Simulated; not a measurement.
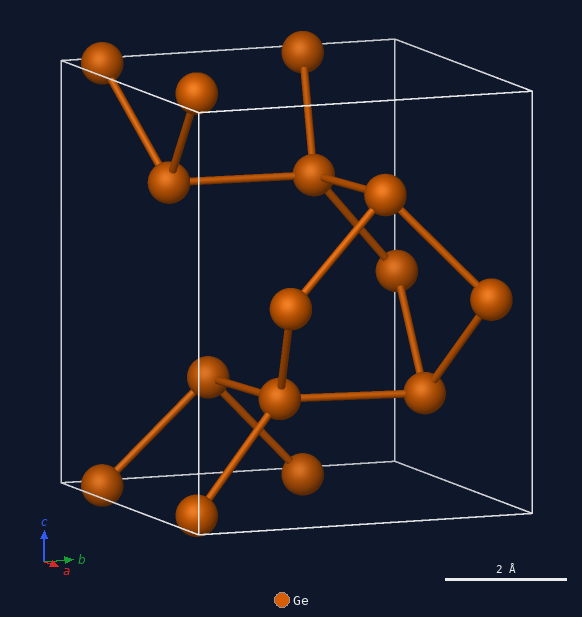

Shown here is a ball-and-stick view of the crystal, taken slightly off an axis. The conventional unit cell is outlined; an atom on or near a face, edge or corner is repeated at each equivalent position. Cell: a = 5.969 Å, b = 5.969 Å, c = 7.073 Å, α = 90.00°, β = 90.00°, γ = 90.00°.

What can be read from this drawing?

- The element is germanium.
- The symmetry is that of P4_32_12 (No. 96), on a primitive tetragonal lattice.
- The cell holds twelve atoms.
- Ge is linked to four Ge at about 2.5 Å.
- The bonds build a three-dimensional framework.

Origin of the cell: a structure based on an entry of the Crystallography Open Database. It was relaxed at fixed volume with DFT PBEsol, scalar-relativistic, plane waves, PAW.

Cost: a run of the PBEsol fixed-volume relaxation behind this (12 atoms in its input) took 56 s on 4 threads of Intel Xeon 6975P-C (Granite Rapids), with a peak memory of 1.3 GiB. The host was shared with other jobs. The program was a development build.
